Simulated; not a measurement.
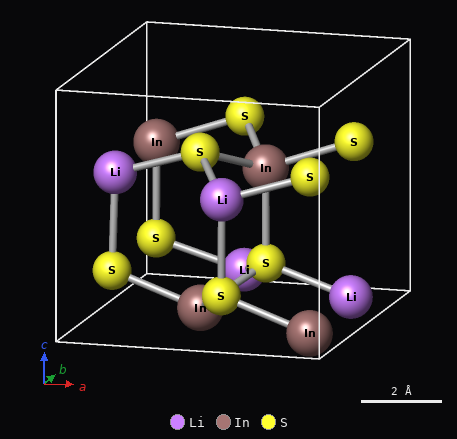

The image is a ball-and-stick drawing of a crystal, viewed slightly off an axis. Atoms at the boundary of the conventional unit cell (the box) are drawn once for each face, edge or corner they touch. Cell: a = 6.94 Å, b = 8.11 Å, c = 6.53 Å, α = 90.00°, β = 90.00°, γ = 90.00°.

The geometry is that of a structure as deposited in the Crystallography Open Database, scaled to 102.4 % of the listed volume, without relaxation. A calculation with the program used it as input.

What is this?

Formula: LiInS₂. It belongs to space group Pna2_1 (No. 33) and has a primitive orthorhombic lattice. With Z = 4, the cell contains 4 Li, 4 In, 8 S. The Li atoms are each bonded to four S in a tetrahedral arrangement at about 2.4 to 2.5 Å. Each In atom has four S in a tetrahedral arrangement at about 2.5 Å around it. S bonds to two Li and two In in a tetrahedral arrangement (about 2.4 to 2.5 Å to Li, 2.5 Å to In). The bonds build a three-dimensional framework.

Calculation details: DFT, PAW plane waves, PBE; a kinetic-energy cutoff of 420 eV, k-points about 0.26 Å⁻¹ apart, Gaussian smearing of 0.022 eV, no spin polarisation.

Is it conducting or gapped at this level?

A semiconductor at this level, with a gap of 2.27 eV on the k-mesh.

List the Bader charges.

Li +0.87 e; In +1.25 e; S -1.06 e.

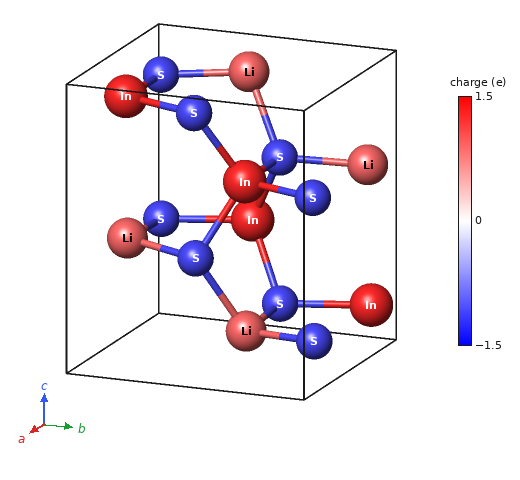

The atoms coloured by those charges. The run's cell of 16 atoms is drawn, so axes and origin can differ from the first picture.

Has the structure come to rest?

No. The largest force is 0.36 eV/Å, on S. The pressure is 1.4 GPa, so the cell would expand.

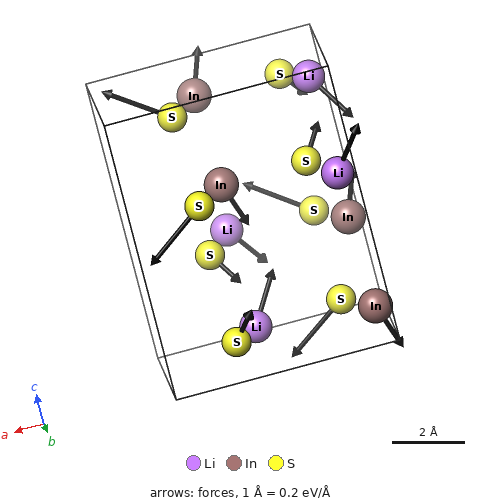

The forces as arrows. The run's cell of 16 atoms is drawn, so axes and origin can differ from the first picture.

Timing: the run behind this (16 atoms in its input) took 3.2 min (wall time) on one thread (processor not recorded). The program was a development build.
